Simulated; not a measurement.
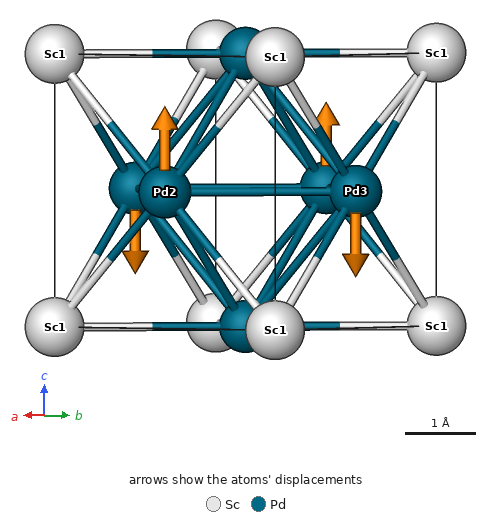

Phonons of a crystal of ScPd3 relaxed at 2 GPa, space group Pm-3m (No. 221), at the zone centre. The optical levels lie at 144 (×3), 171 (×3), 222 (×3) cm⁻¹. One mode is drawn. The orange arrows give the relative displacements of the atoms. Style: ball-and-stick. Shown: the cell of the calculation, from a free direction.

Computed with an electronic-structure code, DFT PBEsol, scalar-relativistic, plane waves, PAW. (plane-wave cutoff 420 eV; k-point mesh 10 × 10 × 10; occupations fermi dirac; smearing width 0.15 eV; target pressure 2 GPa; no spin polarisation)

The frequencies depend somewhat on the k-mesh and the smearing.

Question: To which level does it belong?

Answer: The level at 144 cm⁻¹. This is the T₂u mode (triply degenerate; one member of the set is drawn), the lowest optical level, silent by symmetry (neither infrared- nor Raman-active). The Sc atoms stay at rest; all motion is along c; atoms of one kind move against one another, with no net shift of their sublattice.

Timing: the PBEsol phonon run behind this took 4.6 min of wall time on one thread of Arm Neoverse V1, with a peak memory of 1.6 GiB. The host was shared, so the time is rough. The program was a development build.
